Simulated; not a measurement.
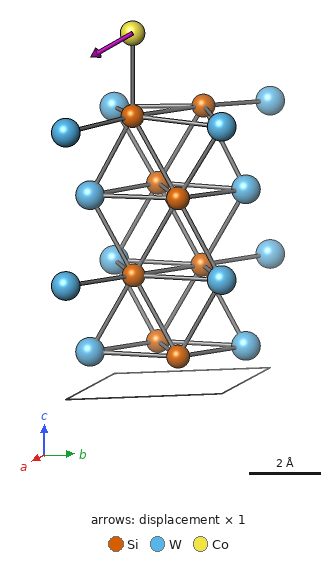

A constrained relaxation of a slab of composition CoSi8W4 (cut from the I4/mmm phase). The starting structure is drawn; purple arrows show the displacements, at their true length.

A ball-and-stick model of the cell of the calculation, outlined in the plane, without the vacuum, seen slightly off an axis.

Case: Co put at a top Si site. The slab is the (1 1 0) face of Si2W with Co on it. 6 atoms are held fixed.

The calculation used DFT PBEsol, scalar-relativistic, plane waves, PAW.

Input file:
```yaml
crystal:
  lattice:
    - [4.5290183145, 0.0, 0.0]
    - [-2.2645091572, 3.9078662647, 0.0]
    - [0.0, 0.0, 25.7935274717]
  atoms:
    - { symbol: Si, position: [0.1655010553, 0.3310021107, 0.3295400371] }
    - { symbol: Si, position: [0.8344989446, 0.6689978893, 0.3295400371] }
    - { symbol: W, position: [0.5, 0.0, 0.3295400371] }
    - { symbol: Si, position: [0.6655010554, 0.3310021107, 0.417333735] }
    - { symbol: Si, position: [0.3344989446, 0.6689978893, 0.417333735] }
    - { symbol: W, position: [0.0, 0.0, 0.417333735] }
    - { symbol: Si, position: [0.166012582, 0.332025164, 0.5057372093] }
    - { symbol: Si, position: [0.833987418, 0.667974836, 0.5057372093] }
    - { symbol: W, position: [0.5, 0.0, 0.5038736397] }
    - { symbol: Si, position: [0.6614333144, 0.3228666288, 0.594508978] }
    - { symbol: Si, position: [0.3385666856, 0.6771333712, 0.594508978] }
    - { symbol: W, position: [0.0, 0.0, 0.5880120839] }
    - { symbol: Co, position: [0.6614333144, 0.3228666288, 0.6867801884], spin: 3.0 }
basis:
  ecutwfc: 420
kpoints:
  mp_grid: { grid: [7, 7, 1] }
hamiltonian:
  xc: pbesol
scf:
  occupations: { method: gaussian, width: 0.1 }
output:
  forces: true
  eigenvalues: true
  populations: true
  write_density: true
  write_potential: true
  elf: true
  volumetric_format: npy
magnetization:
  spin_polarized: true
relax:
  adjacent_minimum: "off"
  f_tol: 0.03
  max_steps: 70
  constraints: [{ sites: [0, 1, 2, 3, 4, 5] }]
efield:
  axis: 3
  dipole_correction: true
  ramp_width: 0.04
```

Launched with:
```bash
dft run input.yaml --threads 1 --pin off --max-ram 2560MiB --backend cpu --events-out ev --progress --plain --runs-dir out
```

**Which element moves most?**

Cobalt: up to 1.47 Å, against 0.10 Å for silicon.

**What happened in the run?**

After 11 geometry steps the energy has fallen by 1.938 eV per cell of the calculation. The largest force component left free by the constraints goes from 2.1 to 0.0028 eV/Å. The atom that moves furthest is Co13 (1.47 Å at 59° to the normal (−c side)). Largest moves by element: Co 1.47 Å, Si 0.10 Å, W 0.07 Å. The cell doesn't change. Some distances before and after: Si11–Co13 3.469 → 2.149 Å, W12–Co13 3.635 → 2.843 Å, Si10–Co13 2.380 → 2.149 Å, Si10–Si11 2.523 → 2.696 Å. New near contacts form: Si11–Co13 (3.47 → 2.15 Å).

Limits of the set-up: the periodic images lie only 4.5 Å apart, so the values are limited by the cell's size.

Time and hardware: the PBEsol relaxation behind this (13 atoms in its input) took 33 min of wall time on one thread of Arm Neoverse V2, with a peak memory of 1.2 GiB. The host was shared with other jobs. The program was a development build.
